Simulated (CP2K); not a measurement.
## A series of single points on Ge

System: Ge (Fd-3m, 2 atoms in the cell).
Method: Kohn-Sham DFT of a periodic cell, LDA, GTH-PADE with UZH-TZVP basis, no spin polarisation (CP2K 2026.2).

The 6 runs differ only in the geometry, by an even scaling of the cell at fixed fractional positions. The structure derives from an entry of the Crystallography Open Database.

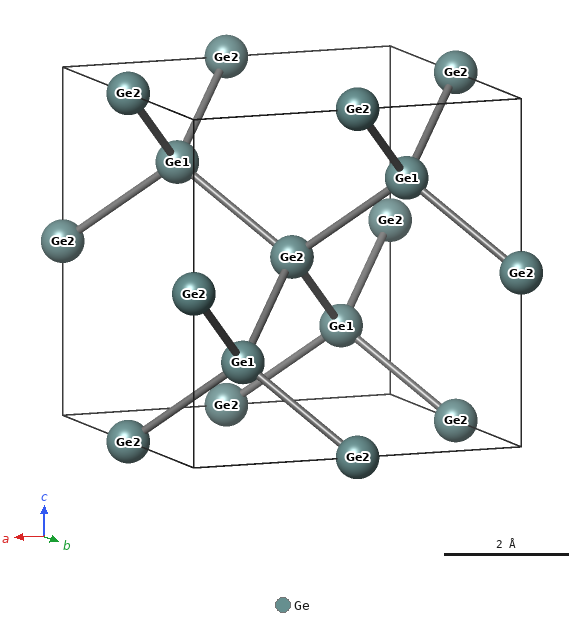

Figure 1. The structure of run 4 (ball-and-stick view of the cell 4 times as large as that of the calculation, set on its symmetry axes, seen at an oblique angle; atoms are numbered from 1 in the order of the input). An atom can appear more than once, as a periodic image.

## Input of run 4
```
&GLOBAL
  PROJECT ge_eos
  RUN_TYPE ENERGY_FORCE
  PRINT_LEVEL LOW
&END GLOBAL
&FORCE_EVAL
  METHOD QS
  STRESS_TENSOR ANALYTICAL
  &DFT
    BASIS_SET_FILE_NAME BASIS_MOLOPT_UZH
    POTENTIAL_FILE_NAME GTH_POTENTIALS
    WFN_RESTART_FILE_NAME previous-RESTART.kp
    &MGRID
      CUTOFF 450
      REL_CUTOFF 60
      NGRIDS 5
    &END MGRID
    &QS
      METHOD GPW
      EPS_DEFAULT 1.0E-10
    &END QS
    &KPOINTS
      SCHEME MONKHORST-PACK 8 8 8
      GAMMA_CENTERED T
      SYMMETRY T
      SYMMETRY_BACKEND SPGLIB
    &END KPOINTS
    &SCF
      SCF_GUESS RESTART
      EPS_SCF 1.0E-6
      MAX_SCF 100
      ADDED_MOS 10
      CHOLESKY OFF
      EPS_EIGVAL 1.0E-7
      &DIAGONALIZATION ON
        ALGORITHM STANDARD
      &END DIAGONALIZATION
      &MIXING ON
        METHOD BROYDEN_MIXING
        ALPHA 0.4
        BETA 1.5
        NBUFFER 8
      &END MIXING
      &SMEAR ON
        METHOD FERMI_DIRAC
        ELECTRONIC_TEMPERATURE 1160.45
      &END SMEAR
    &END SCF
    &XC
      &XC_FUNCTIONAL
        &LDA_X
        &END LDA_X
        &LDA_C_PW
        &END LDA_C_PW
      &END XC_FUNCTIONAL
    &END XC
    &PRINT
      &KPOINTS ON
      &END KPOINTS
      &MULLIKEN ON
      &END MULLIKEN
      &MO ON
        ENERGIES T
        OCCUPATION_NUMBERS T
        &EACH
          QS_SCF 0
        &END EACH
        ADD_LAST NUMERIC
      &END MO
    &END PRINT
  &END DFT
  &SUBSYS
    &CELL
      ABC 4.0271782495 4.0271782495 4.0271782495
      ALPHA_BETA_GAMMA 59.9999999996 59.9999999993 59.9999999991
      PERIODIC XYZ
    &END CELL
    &COORD
      Ge  6.0407673743 3.4876386696 2.4661329536
      Ge  4.0271782496 2.3250924464 1.6440886357
    &END COORD
    &KIND Ge
      BASIS_SET TZVP-MOLOPT-PBE-GTH-q4
      POTENTIAL GTH-PADE-q4
    &END KIND
    &PRINT
      &ATOMIC_COORDINATES ON
      &END ATOMIC_COORDINATES
      &CELL ON
      &END CELL
    &END PRINT
  &END SUBSYS
  &PRINT
    &FORCES ON
    &END FORCES
    &STRESS_TENSOR ON
    &END STRESS_TENSOR
  &END PRINT
&END FORCE_EVAL
```

Command:
```bash
OMP_NUM_THREADS=1 cp2k.psmp -i ge_eos.inp -o ge_eos.out
```

Run 5 has the same physical settings and fractional positions; its lattice vectors (Å) are:
```
   4.053329    0.000000    0.000000
   2.026665    3.510286    0.000000
   2.026665    1.170095    3.309530
```

## Results, with one run withheld

```csv
run,volume per atom (Å³),"free energy per atom, from the lowest run given (meV)",pressure (GPa),gap on the mesh (eV)
1,21.281,2.28,1.64,0.35
2,21.733,0.00,0.01,0.28
3,22.186,2.06,−1.43,0.13
4,23.092,17.13,−3.81,0.00
5,23.545,?,?,?
6,23.997,44.29,−5.72,0.00
```

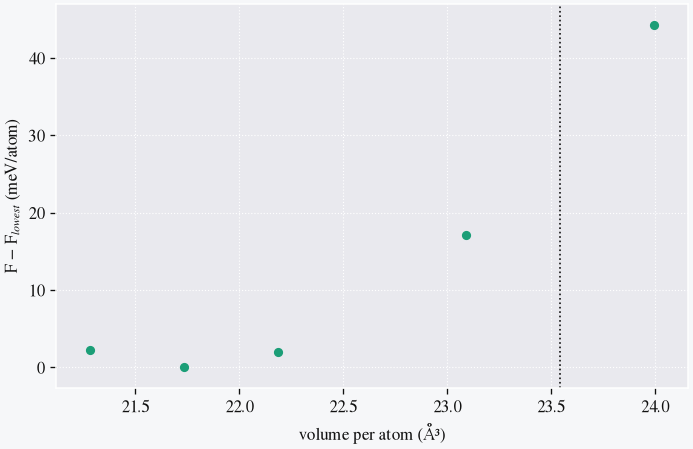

Figure 2. Free energy per atom of the runs given; the dotted line marks run 5.

What should run 5 give?

A cubic polynomial in V^(−2/3) (the Birch–Murnaghan form), fitted to the 5 runs given, misses them by at most 0.02 meV per atom. With x = V^(−2/3) − 0.12576 Å⁻², it reads F = 4.6515 − 3510.9 x + 6.5991e+05 x² + 1.804e+06 x³ (meV per atom). At run 5 it gives 29.39 meV per atom, and the run itself gives 29.36. The slope of the fit gives a pressure −dF/dV of −4.83 GPa there, and the run prints −4.82 GPa. The fit has its minimum at 21.737 Å³ per atom, where V d²F/dV² gives 72.8 GPa: the bulk modulus at this level, since symmetry fixes the shape and the positions. The gap on the mesh lies between 0.00 eV (run 4) and 0.35 eV (run 1); run 5 has 0.00 eV. These are gaps of this functional on this mesh, which can miss the band edges; they aren't the measured gap.

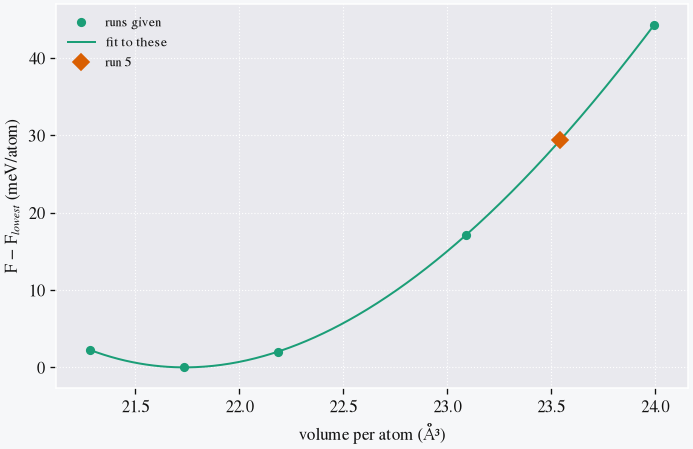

Figure 3. The fit and the withheld run.

## Some lines of the output (run 5)
```
[...]
 CELL| Volume [angstrom^3]:                                            47.089137
 CELL_REF| Volume [angstrom^3]:                                        47.089137
                        Smear method:                                FERMI_DIRAC
  Step     Update method      Time    Convergence         Total energy    Change
  Fermi energy:                                                 0.13775698161766
  Total energy:                                                -7.98558029311665
  Total energy (extrapolated to T->0):                         -7.98547959518725
 MO| E(Fermi):            0.137757 a.u.          3.748558 eV
```

Timing: 6 timed runs behind this (LDA single point; inputs of 2 atoms) took 10 to 13 s of wall time each (median 13 s), on one thread of Arm Neoverse V1. The hosts were shared with other jobs, which can slow a run.
